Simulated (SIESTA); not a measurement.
System: fluorite-type ZrO₂, space group Fm-3m, 3 atoms in the primitive cell.

```cif
data_structure
_symmetry_space_group_name_H-M 'P 1'
_symmetry_Int_Tables_number 1
_cell_length_a 3.5993
_cell_length_b 3.5993
_cell_length_c 3.5993
_cell_angle_alpha 60.000
_cell_angle_beta 60.000
_cell_angle_gamma 60.000
_cell_volume 32.97
loop_
_atom_site_label
_atom_site_type_symbol
_atom_site_fract_x
_atom_site_fract_y
_atom_site_fract_z
_atom_site_occupancy
Zr1 Zr 0.00000 0.00000 0.00000 1
O1 O 0.75000 0.75000 0.75000 1
O2 O 0.25000 0.25000 0.25000 1
```

Computed with SIESTA: PBE, PseudoDojo 0.4 standard (PBE files), no spin polarisation, no spin-orbit coupling, 9×9×9 k mesh, Fermi-Dirac smearing of 0.05 eV.

What will the band structure look like? The path is Γ–X–W–K–Γ–L–U–W–L–K|U–X.

The bands leave a gap. The gap along this path is 3.22 eV and indirect, from the valence-band top at X to the conduction-band bottom at Γ; the smallest direct gap is 3.70 eV, at X. The top valence level at X is a single band, not degenerate (spin aside). The top valence band spans 1.7 eV and the lowest conduction band 1.1 eV. The direct gaps are 5.50 eV at L, 4.26 eV at U and 3.75 eV at Γ.

The basis of atomic orbitals isn't converged, which shifts gaps and empty levels. LDA, GGA and most meta-GGA functionals understate gaps. The cell is at 8 GPa in this functional and basis. The usual form of ZrO2 is monoclinic (baddeleyite).

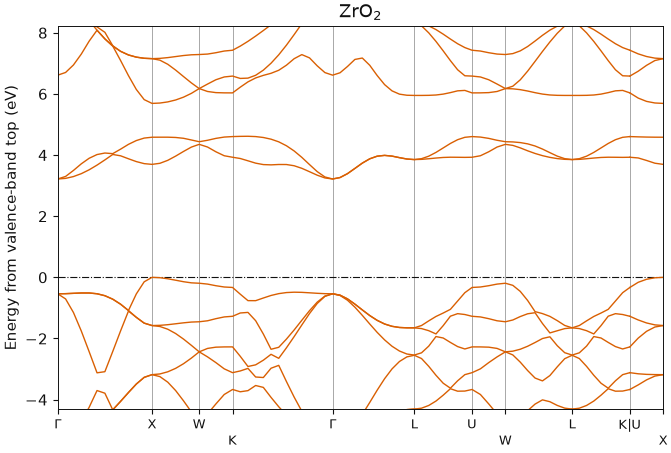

Band structure. Energies are counted from the top of the valence band.

Timing: the PBE band structure behind this (3 atoms in its input) needed 1.7 min (wall time) on one thread of Intel Xeon 6975P-C (Granite Rapids). Launch command: `siesta ZrO2.fdf > ZrO2.out 2>&1`. The host was shared with other jobs.
